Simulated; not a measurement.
# Band-structure calculation, with input and output: N (part 2 of 2)

N (8 atoms in the cell); DFT, HSE06, plane waves, PAW, no spin polarisation; cutoff 420 eV, 4×4×4 k-mesh, fixed occupations. The structure derives from a Materials Project entry. The geometry comes from this level: r2scan-rvv10.

Geometry of the input (Å; fractional positions):
```
5.4730  0.0000  0.0000
0.0000  5.4730  0.0000
0.0000  0.0000  5.4730
N  0.0575  0.0575  0.0575
N  0.4425  0.9425  0.5575
N  0.5575  0.4425  0.9425
N  0.9425  0.5575  0.4425
N  0.9422  0.9422  0.9422
N  0.5578  0.0578  0.4422
N  0.4422  0.5578  0.0578
N  0.0578  0.4422  0.5578
```

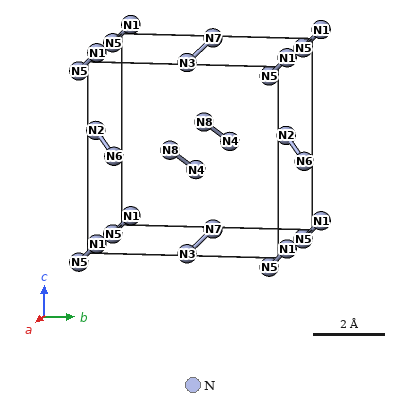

**Figure 1.** The structure as given in the input (ball-and-stick view of the cell of the calculation, seen slightly off an axis; atoms are numbered from 1 in the order of the input). An atom can appear more than once, as a periodic image.

File bands.tsv:
```
# k_distance	band_0	band_1	band_2	band_3	band_4	band_5	band_6	band_7	band_8	band_9	band_10	band_11	band_12	band_13	band_14	band_15	band_16	band_17	band_18	band_19	band_20	band_21	band_22	band_23	band_24	band_25
# fermi_ev = -6.675842
# lock_threshold_ev = 1e-6
# [0, 0, 0] at k_distance = 0.000000
# [0, 0.5, 0] at k_distance = 0.574018
# [0.5, 0.5, 0] at k_distance = 1.148036
# [0.5, 0.5, 0.5] at k_distance = 1.722055
# [0.5, 0, 0] at k_distance = 2.533839
# [0, 0, 0.5] at k_distance = 3.345623
# levels_relative_to = fermi_ev
# free_energy_ev = -3070.687799
# largest_residual_norms_ev = 2.047e-4 2.339e-4 2.340e-4 2.341e-4 1.094e-3 1.111e-3 1.235e-3 1.246e-3 1.035e-3 1.159e-3 1.056e-3 1.148e-3 8.802e-4 7.420e-4 7.304e-4 7.306e-4 8.899e-4 9.705e-4 7.252e-4 9.937e-4 1.591e-3 1.592e-3 1.593e-3 1.891e-3 1.281e-3 1.282e-3
0.000000	-19.595200	-19.512374	-19.512374	-19.512374	-3.790794	-3.790794	-3.790794	-3.565364	-1.449803	-1.449803	-1.449803	-1.206070	-1.206070	-1.077862	-0.979600	-0.979600	-0.979600	-0.037892	-0.037892	-0.037892	9.644983	9.644983	9.644983	10.858778	10.858778	10.858778
0.574018	-19.553716	-19.553716	-19.512175	-19.512175	-3.772872	-3.772872	-3.675331	-3.675331	-1.578413	-1.578413	-1.365675	-1.365675	-1.166608	-1.166608	-1.112920	-1.112920	-0.262209	-0.262209	0.000000	0.000000	10.013503	10.013503	10.510001	10.510001	10.683506	10.683506
1.148036	-19.532822	-19.532822	-19.532716	-19.532716	-3.741542	-3.741542	-3.740867	-3.740867	-1.501557	-1.501557	-1.500924	-1.500924	-1.079962	-1.079962	-1.079316	-1.079316	-0.152624	-0.152624	-0.152058	-0.152058	10.514758	10.514758	10.515342	10.515342	10.745778	10.745778
1.722055	-19.532456	-19.532456	-19.532456	-19.532456	-3.785656	-3.785656	-3.785656	-3.785656	-1.437913	-1.437913	-1.437913	-1.437913	-0.974523	-0.974523	-0.974523	-0.974523	-0.283222	-0.283222	-0.283222	-0.283222	10.518758	10.518758	10.518758	10.518758	10.814721	10.814721
2.533839	-19.553716	-19.553716	-19.512175	-19.512175	-3.772872	-3.772872	-3.675331	-3.675331	-1.578413	-1.578413	-1.365675	-1.365675	-1.166608	-1.166608	-1.112920	-1.112920	-0.262209	-0.262209	0.000000	0.000000	10.013503	10.013503	10.510001	10.510001	10.683506	10.683506
3.345623	-19.553716	-19.553716	-19.512175	-19.512175	-3.772872	-3.772872	-3.675331	-3.675331	-1.578413	-1.578413	-1.365675	-1.365675	-1.166608	-1.166608	-1.112920	-1.112920	-0.262209	-0.262209	0.000000	0.000000	10.013503	10.013503	10.510001	10.510001	10.683506	10.683506
```

File rho_z.tsv:
```
# z_ang	rho[e/angstrom^3]
# format = dft-planar-average/11
# lattice	5.472984159	0.000000000	0.000000000
# lattice	0.000000000	5.472984159	0.000000000
# lattice	0.000000000	0.000000000	5.472984159
# sites	8
# site	7	0.314880992	0.314880992	0.314880992
# site	7	2.421611087	5.158103167	3.051373071
# site	7	3.051373071	2.421611087	5.158103167
# site	7	5.158103167	3.051373071	2.421611087
# site	7	5.156772987	5.156772987	5.156772987
# site	7	3.052703251	0.316211171	2.420280908
# site	7	2.420280908	3.052703251	0.316211171
# site	7	0.316211171	2.420280908	3.052703251
0.000000	4.682892e-1
0.136825	4.545151e-1
0.273649	4.185488e-1
0.410474	3.693536e-1
0.547298	3.087872e-1
0.684123	2.366618e-1
0.820948	1.644492e-1
0.957772	1.078705e-1
1.094597	7.132921e-2
1.231421	5.159219e-2
1.368246	4.546838e-2
1.505071	5.159219e-2
1.641895	7.132921e-2
1.778720	1.078705e-1
1.915544	1.644492e-1
2.052369	2.366618e-1
2.189194	3.087872e-1
2.326018	3.693536e-1
2.462843	4.185488e-1
2.599667	4.545151e-1
2.736492	4.682892e-1
2.873317	4.545151e-1
3.010141	4.185488e-1
3.146966	3.693536e-1
3.283790	3.087872e-1
3.420615	2.366618e-1
3.557440	1.644492e-1
3.694264	1.078705e-1
3.831089	7.132921e-2
3.967914	5.159219e-2
4.104738	4.546838e-2
4.241563	5.159219e-2
4.378387	7.132921e-2
4.515212	1.078705e-1
4.652037	1.644492e-1
4.788861	2.366618e-1
4.925686	3.087872e-1
5.062510	3.693536e-1
5.199335	4.185488e-1
5.336160	4.545151e-1
```

File v_z.tsv:
```
# z_ang	v_es[eV]	v_tot[eV]
# format = dft-planar-average/11
# xc	hse06
# density_cutoff_ev	1680
# datasets	N=:simpson_from_first_knot:soft:fock:shift=0
# lattice	5.472984159	0.000000000	0.000000000
# lattice	0.000000000	5.472984159	0.000000000
# lattice	0.000000000	0.000000000	5.472984159
# sites	8
# site	7	0.314880992	0.314880992	0.314880992
# site	7	2.421611087	5.158103167	3.051373071
# site	7	3.051373071	2.421611087	5.158103167
# site	7	5.158103167	3.051373071	2.421611087
# site	7	5.156772987	5.156772987	5.156772987
# site	7	3.052703251	0.316211171	2.420280908
# site	7	2.420280908	3.052703251	0.316211171
# site	7	0.316211171	2.420280908	3.052703251
0.000000	-3.356267e0	-1.026377e1
0.136825	-3.117359e0	-9.956500e0
0.273649	-2.459763e0	-9.114078e0
0.410474	-1.549603e0	-7.934707e0
0.547298	-4.534120e-1	-6.514731e0
0.684123	8.917592e-1	-4.811298e0
0.820948	2.272065e0	-3.047834e0
0.957772	3.378524e0	-1.562632e0
1.094597	3.999169e0	-6.258629e-1
1.231421	4.239090e0	-1.847754e-1
1.368246	4.316864e0	-3.914608e-2
1.505071	4.239090e0	-1.847754e-1
1.641895	3.999169e0	-6.258629e-1
1.778720	3.378524e0	-1.562632e0
1.915544	2.272065e0	-3.047834e0
2.052369	8.917592e-1	-4.811298e0
2.189194	-4.534120e-1	-6.514731e0
2.326018	-1.549603e0	-7.934707e0
2.462843	-2.459763e0	-9.114078e0
2.599667	-3.117359e0	-9.956500e0
2.736492	-3.356267e0	-1.026377e1
2.873317	-3.117359e0	-9.956500e0
3.010141	-2.459763e0	-9.114078e0
3.146966	-1.549603e0	-7.934707e0
3.283790	-4.534120e-1	-6.514731e0
3.420615	8.917592e-1	-4.811298e0
3.557440	2.272065e0	-3.047834e0
3.694264	3.378524e0	-1.562632e0
3.831089	3.999169e0	-6.258629e-1
3.967914	4.239090e0	-1.847754e-1
4.104738	4.316864e0	-3.914608e-2
4.241563	4.239090e0	-1.847754e-1
4.378387	3.999169e0	-6.258629e-1
4.515212	3.378524e0	-1.562632e0
4.652037	2.272065e0	-3.047834e0
4.788861	8.917592e-1	-4.811298e0
4.925686	-4.534120e-1	-6.514731e0
5.062510	-1.549603e0	-7.934707e0
5.199335	-2.459763e0	-9.114078e0
5.336160	-3.117359e0	-9.956500e0
```

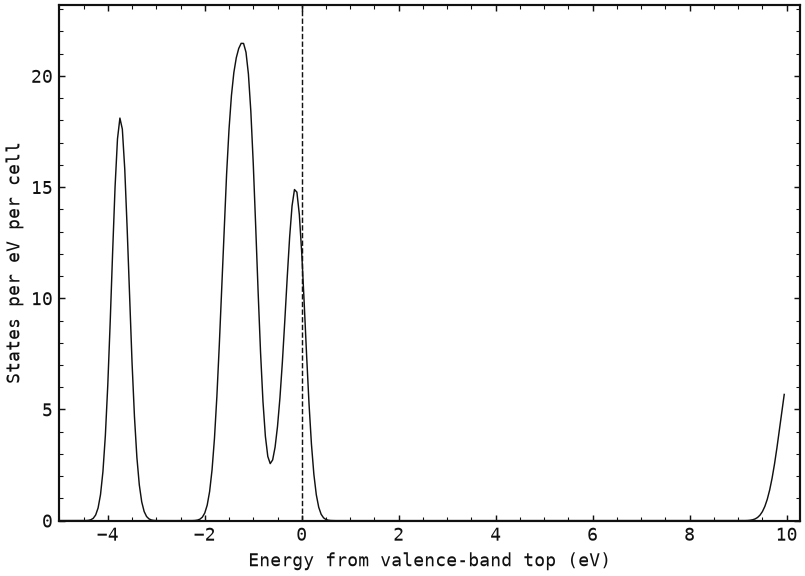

**Figure 2.** Density of states (the curve is built from the levels of the k mesh with Gaussians 0.4 eV wide, which also blur the band edges), with energies from the valence-band top. There is a gap of 9.64 eV on the k-point mesh. Small ripples come from the finite k-point mesh.

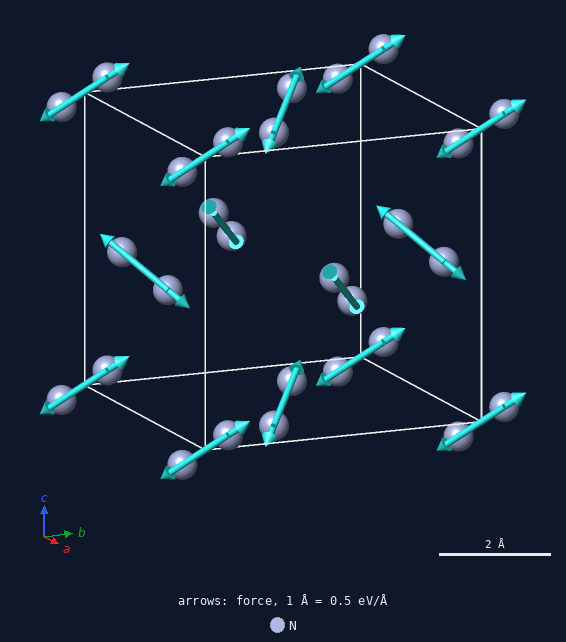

**Figure 3.** Forces on the atoms as teal arrows (ball-and-stick view of the cell of the calculation, seen slightly off an axis; atoms are numbered from 1 in the order of the input). The largest act on all 8 N atoms (0.81 eV/Å). The geometry is not a stationary point of this energy.

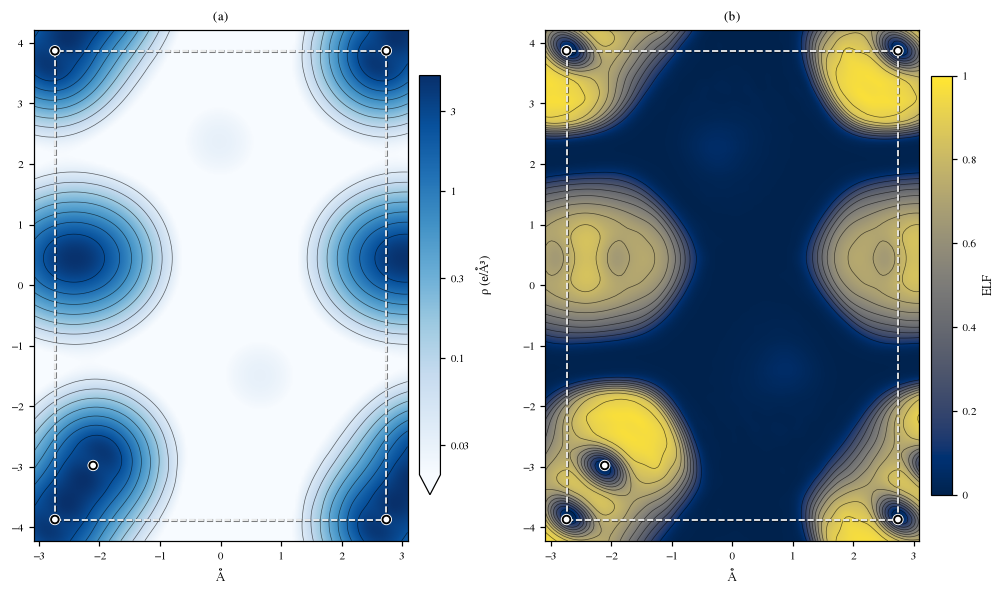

**Figure 4.** (a) valence charge density (pseudo); (b) electron localisation function on the (110) plane of the conventional cell. Circles mark the nuclei in the plane (N). The section cuts through N sites. N–N (1.09 Å): ρ at the midpoint is about 4.7 e/Å³; the ELF peaks at about 0.85 between the atoms (inside overlapping PAW spheres, so only a guide) (a multiple bond by its length, whose ELF region spreads away from the axis). The density dies away to nearly zero in the voids. The plotted fields are those of the smooth pseudo-waves, so they aren't physical inside the PAW spheres.

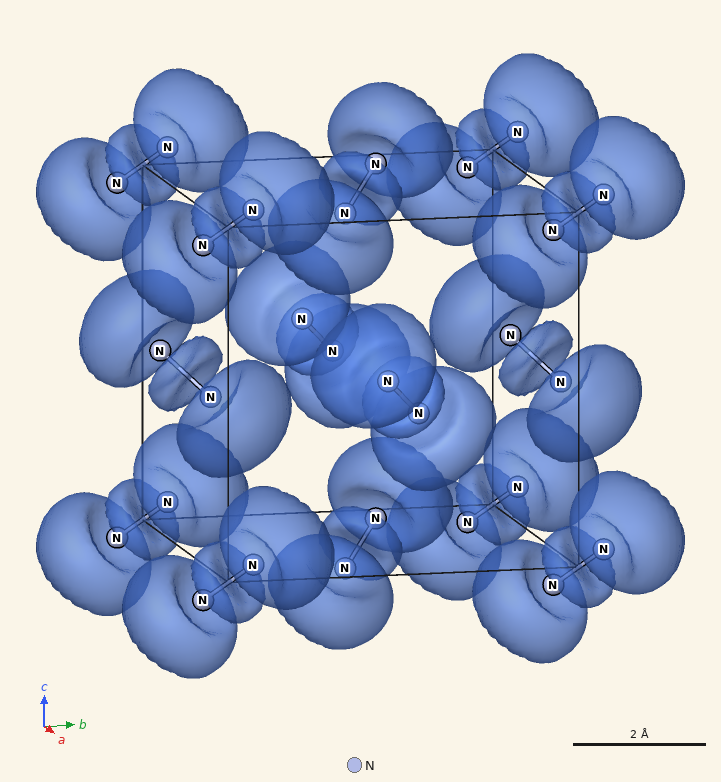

**Figure 5.** Isosurface of the ELF at 0.75 (blue), seen slightly off an axis. Core shells and regions of very low density are left out. Sticks mark near contacts. The outline is the cell set on symmetry axes. Along the contacts the grid gives the following. N–N (1.09 Å): the ELF peaks at about 0.85 between the atoms (inside overlapping PAW spheres, so only a guide) (a double or triple bond).

Key numbers:

| quantity | value |
| --- | --- |
| outcome | converged |
| space group (tolerance 0.01 Å) | Pa-3 (205) |
| electrons treated | 40 |
| free energy | −3070.6878 eV |
| Fermi energy | −6.676 eV |
| gap on the k-point mesh | 9.64 eV |
| pressure | −0.25 GPa |
| largest force (length of the vector) | 0.810 eV/Å |
| hardware | 4 threads of Arm Neoverse V2, 24 GiB of memory available, shared host |
| wall time | 51 s (CPU time 3.1 min) |
| peak memory | 1.8 GiB |

Warnings of the run: the exchange loop's threshold is looser than advised for the stress; the SCF threshold is looser than advised for the printed stress.
